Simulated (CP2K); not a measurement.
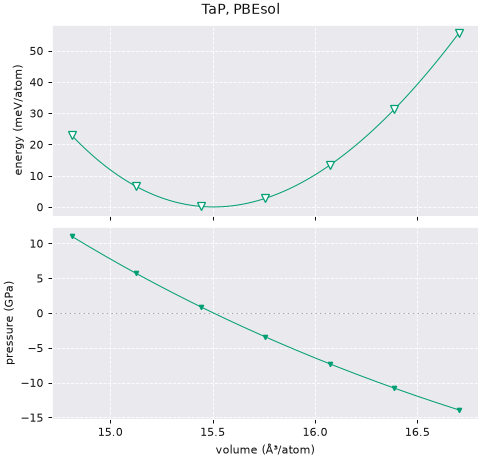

The figure shows the energy and pressure against volume for TaP, space group I4_1md (No. 109).

Cell as given: a = 6.167 Å, b = 6.167 Å, c = 6.167 Å, α = 148.72°, β = 148.72°, γ = 44.83°; 4 atoms.

Calculation (CP2K 2026.2): DFT in Gaussian orbitals with a plane-wave density, no spin polarisation; energies at scaled volumes of the given cell, shape and fractions fixed, counted from the fit's minimum, third-order Birch-Murnaghan fit. Level: PBEsol.

k mesh 11×11×11; occupations Fermi–Dirac; smearing width 0.05 eV; potentials GTH PBE with UZH TZVP basis; density cutoff 6123 eV; program settings ngrids 4, basis sets Ta TZVP-MOLOPT-PBE-GTH-q13, basis sets P TZVP-MOLOPT-PBE-GTH-q5, cutoff ry 450 Ry, rel cutoff ry 60 Ry.

**How stiff is the solid, and where is its volume at rest?**

A third-order Birch–Murnaghan fit gives V0 = 15.50 Å³/atom, B0 = 219 GPa and B′ = 4.2.

**Read off the course of the pressure.**

It falls from 11.03 GPa at volume 14.81 Å³/atom to −13.92 GPa at 16.70 Å³/atom, and changes sign near 15.51 Å³/atom.

Caveats: the atomic fractions, and in a volume scan the shape, are frozen while scaling, which makes layered, chain and framework solids too stiff.

The computed values:

| volume (Å³/atom) | energy (meV/atom) | pressure (GPa) |
| --- | --- | --- |
| 14.81 | 22.92 | 11.03 |
| 15.13 | 6.57 | 5.69 |
| 15.44 | 0.17 | 0.89 |
| 15.76 | 2.73 | −3.42 |
| 16.07 | 13.34 | −7.30 |
| 16.39 | 31.20 | −10.79 |
| 16.70 | 55.56 | −13.92 |

Run time: the PBEsol equation of state behind this (4 atoms in its input) needed 11 min of wall time on 4 threads of Arm Neoverse V2. The host was shared with other jobs.
